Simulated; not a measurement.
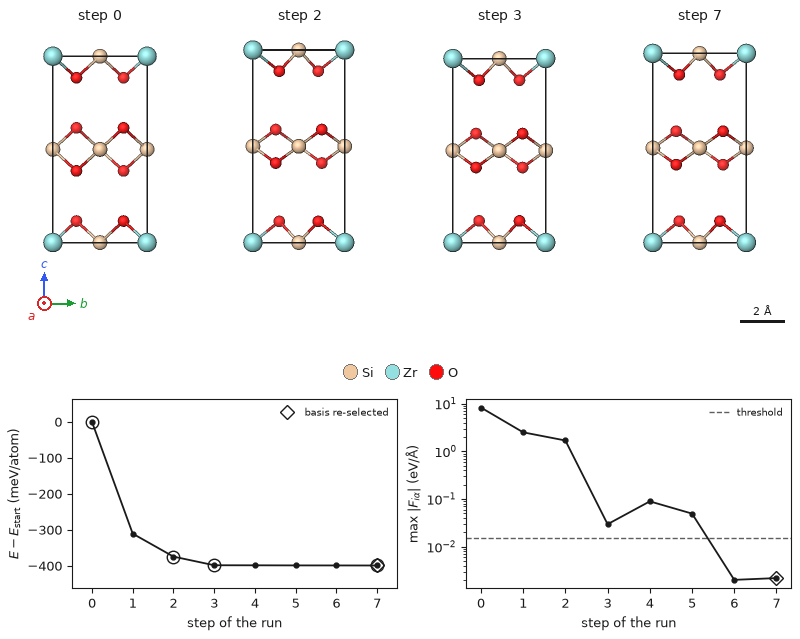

Frames of a relaxation of a crystal of ZrSi$_{3}$O$_{8}$ (set up in P-42m), marked on the history of the run. A ball-and-stick model of the cell of the calculation, seen along the a axis.

Case: 3 of 4 Zr sites taken by Si, cell and atoms relaxed.

The calculation used DFT PBE, scalar-relativistic, plane waves, PAW.

Input file:
```yaml
crystal:
  lattice:
    - [3.0327866224, -3.0327866224, 0.0]
    - [3.0327866224, 3.0327866224, 0.0]
    - [0.0, 0.0, 8.4855427347]
  atoms:
    - { symbol: Si, position: [0.5, 0.5, 0.0] }
    - { symbol: Zr, position: [0.0, 0.0, 0.0] }
    - { symbol: Si, position: [0.0, 0.5, 0.5] }
    - { symbol: Si, position: [0.5, 0.0, 0.5] }
    - { symbol: O, position: [0.25, 0.75, 0.3844956224] }
    - { symbol: O, position: [0.75, 0.25, 0.3844956224] }
    - { symbol: O, position: [0.25, 0.75, 0.8844956224] }
    - { symbol: O, position: [0.75, 0.25, 0.8844956224] }
    - { symbol: O, position: [0.25, 0.25, 0.6155043776] }
    - { symbol: O, position: [0.75, 0.75, 0.6155043776] }
    - { symbol: O, position: [0.25, 0.25, 0.1155043776] }
    - { symbol: O, position: [0.75, 0.75, 0.1155043776] }
basis:
  ecutwfc: 420
kpoints:
  mp_grid: { grid: [6, 6, 4] }
hamiltonian:
  xc: pbe
scf:
  occupations: { method: gaussian, width: 0.02 }
output:
  forces: true
  stress: true
  eigenvalues: true
relax:
  adjacent_minimum: "off"
  f_tol: 0.015
  max_steps: 60
  cell: { stress_tol: 0.15 }
```

Run as
```bash
dft run input.yaml --threads 2 --pin off --max-ram 5120MiB --backend cpu --events-out ev --progress --plain --runs-dir out
```

Q: What happens along the run?

A: The largest moves relative to the cell, 0.23 Å, are those of O5, O6, O9 and O10. O9 goes along −c. Si and Zr stay in place. The drawn cell changes at constant volume: a = b 4.289 → 4.256 Å (−0.8 %), c 8.486 → 8.615 Å (+1.5 %). Among the contacts that change: Si1–O11 1.806 → 1.634 Å, Zr2–O11 1.806 → 1.961 Å, Si3–O10 1.806 → 1.687 Å. Bond angles that change, for instance: O5–Si4–O6 114.2° → 126.3°, Si3–O9–Si4 114.2° → 126.3°, O7–Si1–O8 114.2° → 106.6°. The space group stays P-42m (No. 111). The energy falls by 399 meV per atom in 6 accepted moves (7 points after the start). The largest force component goes from 8.3 to 0.0022 eV/Å. Pressure: −4.50 GPa at the start and 0.00 GPa at the end. At 1 point the geometry stayed and the basis and grid were re-selected for the new cell (energy shift of 0.1 meV per atom at most each time). Energy changes below include the shifts from bases selected anew. From step 0 to 2: O atoms move most (0.25 Å), volume −1.9 %, energy −374 meV per atom. From step 2 to 3: O atoms move most (0.07 Å), volume −2.3 %, energy −24.0 meV per atom. From step 3 to 7: O atoms move most (0.04 Å), volume +4.3 %, energy −0.7 meV per atom.

```json
{"step": "0", "E − E(0), meV/atom": "0.00", "largest force component, eV/Å": "8.3012", "pressure, GPa": "-4.50", "volume, Å³/atom": "13.008", "note": ""}
{"step": "1", "E − E(0), meV/atom": "-310.47", "largest force component, eV/Å": "2.5079", "pressure, GPa": "-11.42", "volume, Å³/atom": "13.662", "note": ""}
{"step": "2", "E − E(0), meV/atom": "-374.20", "largest force component, eV/Å": "1.6907", "pressure, GPa": "8.87", "volume, Å³/atom": "12.767", "note": ""}
{"step": "3", "E − E(0), meV/atom": "-398.19", "largest force component, eV/Å": "0.0296", "pressure, GPa": "2.12", "volume, Å³/atom": "12.470", "note": ""}
{"step": "4", "E − E(0), meV/atom": "-398.34", "largest force component, eV/Å": "0.0893", "pressure, GPa": "-0.57", "volume, Å³/atom": "13.063", "note": ""}
{"step": "5", "E − E(0), meV/atom": "-398.61", "largest force component, eV/Å": "0.0495", "pressure, GPa": "-0.35", "volume, Å³/atom": "13.023", "note": ""}
{"step": "6", "E − E(0), meV/atom": "-398.71", "largest force component, eV/Å": "0.0020", "pressure, GPa": "-0.01", "volume, Å³/atom": "13.006", "note": ""}
{"step": "7", "E − E(0), meV/atom": "-398.85", "largest force component, eV/Å": "0.0022", "pressure, GPa": "0.00", "volume, Å³/atom": "13.006", "note": "same geometry, new basis"}
```

Limits of the set-up: without a dispersion correction the spacing of layers or molecules that only dispersion holds together is unreliable.

Run time: the PBE cell relaxation behind this (12 atoms in its input) took 86 s of wall time on 2 threads of Intel Xeon Platinum 8375C (Ice Lake), with a peak memory of 0.56 GiB. The host was shared, so the time is rough. The program was a development build.
